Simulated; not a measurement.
A Fermi-surface calculation for YAu (Cmcm).

```xyz
4
Lattice="1.8730 -5.4720 0.0000 1.8730 5.4720 0.0000 0.0000 0.0000 4.6412" Properties=species:S:1:pos:R:3 pbc="T T T"
Y     1.8730   -3.9568    3.4809
Y     1.8730    3.9568    1.1603
Au    1.8730   -0.9535    3.4809
Au    1.8730    0.9535    1.1603
```

All numbers here come from an electronic-structure code, DFT LDA, scalar-relativistic, plane waves, PAW; levels and slopes on a dense k mesh at the converged density. No spin polarisation. The levels come from a k mesh of 20×20×16 points. Cell and positions as given, without relaxation (residual pressure −5 GPa). The cell comes from a database of computed structures, not from a measurement.

Two bands cross the Fermi level; this is a three-dimensional metal. One further band (29) only grazes it, and is left out of the picture of the sheets. Band 32 ends within 8 meV of the level without crossing it. The density of states at the Fermi level is 2.6 states/eV per primitive cell. The intraband plasma frequencies along the cartesian axes x, y and z of the cell as given are 3.6, 3.2 and 3.4 eV.

Band 30: one open hole tube parallel to Γ–Y; mean Fermi speed 4.5 × 10⁵ m/s; weight Y (56 %) and Au (44 %).
Band 31: one open electron tube parallel to Γ–Y; mean Fermi speed 3.8 × 10⁵ m/s.
Weights are shares of the states' density in the atoms' Voronoi cells.

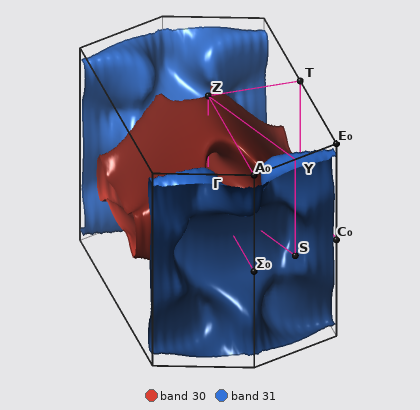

Each colour is one band. The brighter face of a sheet looks towards empty states.

Spin-orbit coupling is left out; with Y and Au it can split, shift or remove sheets. A band edge lies within 0.03 eV of the Fermi level, so pockets and density of states there aren't settled. Necks and pockets thinner than about two mesh steps aren't resolved, so separate pockets may in truth be joined.

The run (self-consistency and the dense mesh) took 5.5 min on 1 thread of Arm Neoverse N1 (shared host), peak memory 1.6 GiB.
